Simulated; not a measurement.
BaTiO3 (5 atoms in the cell, total charge −6), run with an electronic-structure code.

```
crystal:
  lattice:
    - [2.8276671207, 1.6325543733, 2.3177320127]
    - [-2.8276671207, 1.6325543733, 2.3177320127]
    - [0.0, -3.2651087466, 2.3177320127]
  atoms:
    - { symbol: Ba, position: [0.0, 0.0, 0.0] }
    - { symbol: Ti, position: [0.486, 0.486, 0.486] }
    - { symbol: O, position: [0.5084, 0.5084, 0.0185] }
    - { symbol: O, position: [0.0185, 0.5084, 0.5084] }
    - { symbol: O, position: [0.5084, 0.0185, 0.5084] }
kpoints:
  mp_grid: { grid: [8, 8, 8] }
scf:
  occupations: { method: fermi_dirac, width: 0.02 }
  max_iter: 75
hamiltonian:
  xc: pbe
  pseudopotentials: { kind: paw, frozen_core: stored }
output:
  forces: true
  stress: true
  populations: true
  efg: { quadrupole_moments_barn: { Ba: 0.236, Ti: 0.247, O: -0.02558 } }
total_charge: -6
```

Run as:
```bash
dft run input.yaml --threads 1 --pin off --max-ram 3072MiB --backend cpu --events-out ev --progress --plain --runs-dir out
```

### What does the convergence history look like?

It converged, after 10 iterations. The residual falls at every step. The input holds a fault (a charge that the system can't hold). The SCF closed all the same, which doesn't make the results meaningful for the real system.

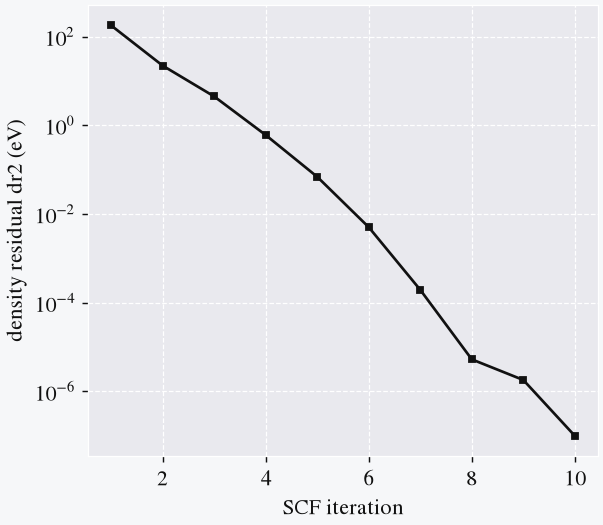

SCF iterations of a calculation: density residual dr2. The starting density is a sum of atomic densities corrected by a trained network.

The run behind this (5 atoms in its input) took 50 s of wall time on one thread of Intel Xeon at 2.5 GHz (Skylake/Cascade Lake), with a peak memory of 0.45 GiB. The host was shared, so the time is rough. The program was a development build.
